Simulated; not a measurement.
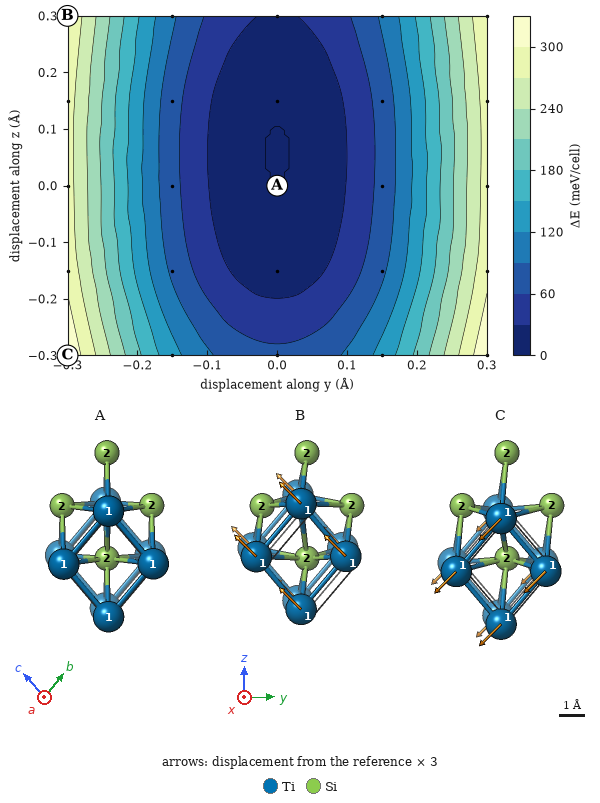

Energy scan for a crystal of TiSi (Amm2), in which Ti1 (one in each cell of 2 atoms) is moved over the plane of the Cartesian directions y and z, all else fixed. The map is interpolated between the computed points (dots). The lettered frames are marked on it. A ball-and-stick model of the cell of the calculation, repeated 1 × 2 × 2 with one cell outlined, seen nearly along the normal of the scanned plane. Orange arrows: displacements from the reference.

Level of theory: DFT PBEsol, scalar-relativistic, plane waves, PAW. Set-up: plane-wave cutoff 420 eV; k-point mesh 12 × 18 × 18; occupations gaussian; smearing width 0.15 eV; no spin polarisation. Energies (free energies at the smearing named) are counted from the cell as listed in its source, which wasn't relaxed.

**Where is the lowest point of the map, and what else does it tell?**

In pairs of (displacement along y (Å); displacement along z (Å)): the lowest computed point lies at (0.00, 0.00) (0 meV/cell), the highest at (−0.30, −0.30), (0.30, −0.30) (326 meV/cell).  Over the ranges scanned the energy rises more along the first axis, the displacement along y. The frames lie at A (0.00, 0.00): 0 meV/cell, B (−0.30, 0.30): 299 meV/cell, C (−0.30, −0.30): 326 meV/cell.

Timing: 15 of the runs behind this (PBEsol single point; inputs of 2 atoms) took 9.9 to 26 s of wall time each (median 23 s), on one thread of AMD EPYC 7R43 (Zen 3) or Intel Xeon 6975P-C (Granite Rapids). Launch command: `dft run input.yaml --threads 1 --pin off --max-ram 2560MiB --backend cpu --events-out ev --progress --plain --runs-dir out`. The hosts were shared, and the program was a development build.
